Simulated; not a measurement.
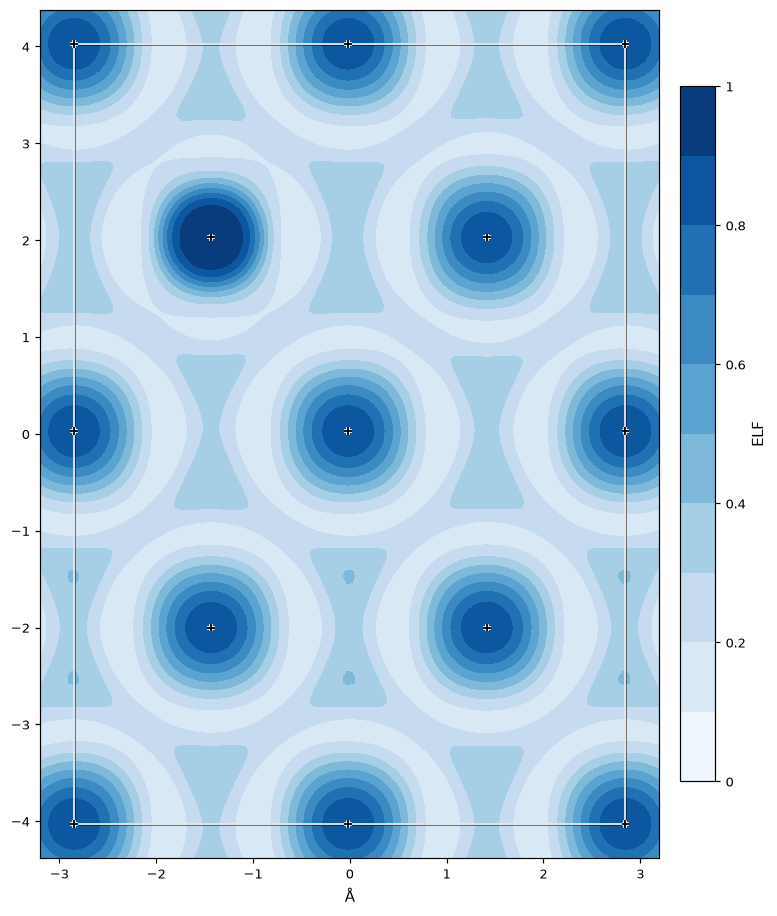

The electron localisation function on a plane through atoms (crosses mark nuclei in the plane).

Level of theory: DFT r2SCAN, scalar-relativistic, plane waves, PAW.

Candidates:
A. SiO₂, a = 4.92 Å, b = 4.92 Å, c = 5.42 Å, α = 90.00°, β = 90.00°, γ = 120.00°. Space group P3₁21.
B. Fe₁₃Co₃, a = 5.69 Å, b = 5.69 Å, c = 5.70 Å, α = 90.00°, β = 90.00°, γ = 90.00°. Space group P4/mmm; a cell that goes back to a database of computed crystals (as listed there, or changed since), not necessarily the ambient phase; spin-polarised.

> Which system is this?

Candidate B: Fe₁₃Co₃ on the (101) plane of the conventional cell, which holds Fe and Co. Fe–Co (2.45 Å): the ELF is about 0.25 at the midpoint (no shared electron pair shows on this line). Fe–Fe (2.47 Å): the ELF is about 0.25 at the midpoint: no shared electron pair shows on this line.

Cost: of two timed runs behind this (inputs of 9 to 16 atoms), the shorter took 9.4 s of wall time and the longer 4.1 min, on 2 to 4 threads of virtual AMD Turin (Zen 5). For example: r2SCAN single point, 9.4 s on 2 threads. The hosts were shared, and the program was a development build.
